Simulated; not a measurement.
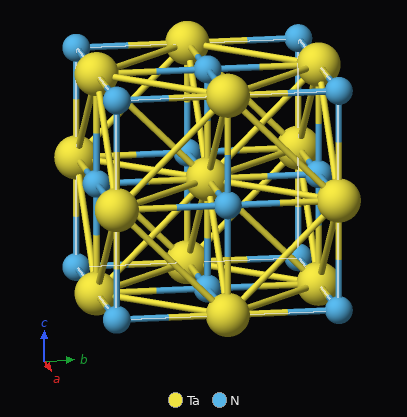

A ball-and-stick rendering, viewed slightly off an axis. The lines enclose the conventional unit cell; boundary atoms appear with their images.

TaN, rock salt (NaCl type), space group Fm-3m (No. 225), a = 4.417 Å, b = 4.417 Å, c = 4.417 Å, α = 90.00°, β = 90.00°, γ = 90.00°. The initial geometry was a structure as deposited in the Crystallography Open Database. Earlier steps of the study, as a rule a relaxation of our own, may have changed the cell and positions, so they can lie some per cent off the listed ones. An electronic-structure calculation with the program was run on it.

This one geometry was computed with an electronic-structure code (DFT, plane waves, PAW) at four levels of theory: PBE with spin-orbit coupling, r2SCAN, PBE and LDA.

> Which level gives the highest pressure at this volume, and what does that say about its equilibrium volume?

Highest: PBE with spin-orbit coupling (-0.1 GPa) and PBE (0.0 GPa), which points to the largest equilibrium volume. Lowest, with the smallest volume: LDA (-15.9 GPa). Levels within 0.5 GPa of each other can't be told apart.

> How does the band gap change with the level of theory?

All levels give a metal.

> Collect the results in a table.

| level | cutoff (eV) | k-mesh of the run's cell | gap (eV) | pressure (GPa) |
| --- | --- | --- | --- | --- |
| PBE with spin-orbit coupling | 420 | 16×16×16 | metal | -0.1 |
| r2SCAN | 500 | 16×16×16 | metal | -4.8 |
| PBE | 420 | 16×16×16 | metal | 0.0 |
| LDA | 420 | 16×16×16 | metal | -15.9 |

Gaps are taken on the k-mesh or band path of each run.

Wall time of the runs with 2 atoms in the input: LDA single point, 23 s; PBE single point, 24 s; r2SCAN single point, 32 s; PBE single point with spin-orbit coupling, 32 s. They ran on one thread of Arm Neoverse V1 or Intel Xeon Platinum 8375C (Ice Lake). Launch command: `dft run input.yaml --threads 1 --pin off --max-ram 2560MiB --backend cpu --events-out ev --progress --plain --runs-dir out`. This isn't a like-for-like benchmark. The hosts were shared, and the program was a development build.
